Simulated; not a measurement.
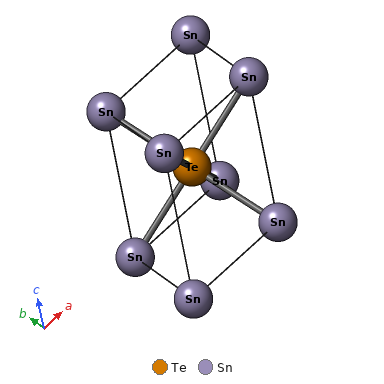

System: SnTe, space group Fm-3m (No. 225). The picture shows the cell.

Input of the run:
```
crystal:
  lattice:
    - [0.0, 3.15085, 3.15085]
    - [3.15085, 0.0, 3.15085]
    - [3.15085, 3.15085, 0.0]
  atoms:
    - { symbol: Te, position: [0.5, 0.5, 0.5] }
    - { symbol: Sn, position: [0.0, 0.0, 0.0] }
hamiltonian:
  xc: pbesol
  pseudopotentials: { kind: paw }
kpoints:
  mp_grid: { grid: [6, 6, 6] }
scf:
  occupations: { method: fixed }
output:
  forces: true
  stress: true
elastic:
  mode: relaxed_ion
  stencil: two_point
```

Command:
```bash
dft run input.yaml --threads 2 --pin off --max-ram 5632MiB --backend cpu --events-out ev --progress --plain --runs-dir out
```

Computed with an electronic-structure code: plane-wave DFT, no spin polarisation; elastic constants in Voigt order on the axes of the given cell. Level: PBEsol.

- k mesh: 6×6×6
- occupations: fixed
- potentials: built-in PAW
- wave cutoff: 420 eV
- density cutoff: 1680 eV
- program settings: xc grid level 2, xc grid task forces

What does the calculation give for the sound velocities against the direction of travel in the xz plane, from the elastic constants and the density?

Along x the longitudinal wave runs at 4.34 km/s and the transverse ones at 1.41 and 1.41 km/s, the same along y and z; along x + y they run at 3.48, 2.96 and 1.41 km/s (density 6.54 g/cm³). Over all directions E runs from 36 to 122 GPa, a ratio of 3.4, a strong anisotropy. E is 122 GPa along x, y and z alike, and 36 GPa along the body diagonal x + y + z. The Hill averages are K = 47 GPa and G = 25 GPa; K/G = 1.91.

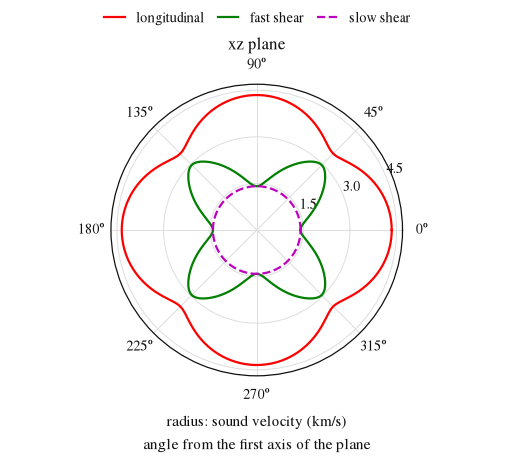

Timing: the PBEsol elastic-constant run behind this (2 atoms in its input) needed 6.4 s on 2 threads of Arm Neoverse V1, with a peak memory of 0.35 GiB. The host was shared with other jobs. The program was a development build.
